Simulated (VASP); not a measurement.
The compound is MoS₂ (space group P-6m2, No. 187), taken as a cell listed in the Materials Project, as set up for an electronic-structure calculation.

```
CELL_PARAMETERS angstrom
3.18413 0.00000 0.00000
-1.59206 2.75753 0.00000
0.00000 0.00000 17.33460
ATOMIC_POSITIONS crystal
Mo 0.00000 0.00000 0.00000
S 0.33333 0.66667 0.91051
S 0.33333 0.66667 0.08949
```

Describe how the polyhedra about Mo are linked (bonds: Mo–S below 2.7 Å).

Mo: MoS6 trigonal prism, sharing edges with six neighbours.

They form layers of edge-sharing trigonal prisms parallel to (001).

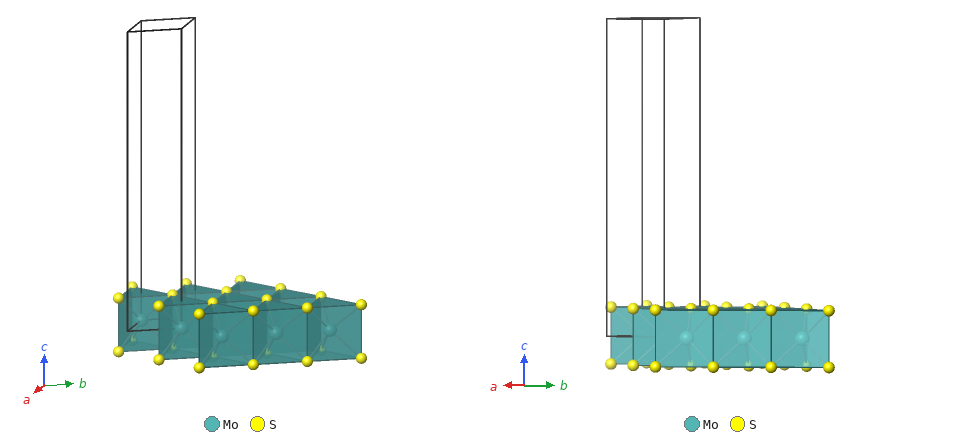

Polyhedra are drawn about Mo (bonds: Mo–S below 2.7 Å); other atoms are plain spheres. Two views of the same piece.

The PBE single point behind this (3 atoms in its input) needed 76 s of wall time on one MPI rank of AMD EPYC 9R45 (Zen 5). Launch command: `mpirun -np 1 vasp_std > vasp.out`. The host was shared, so the time is rough.
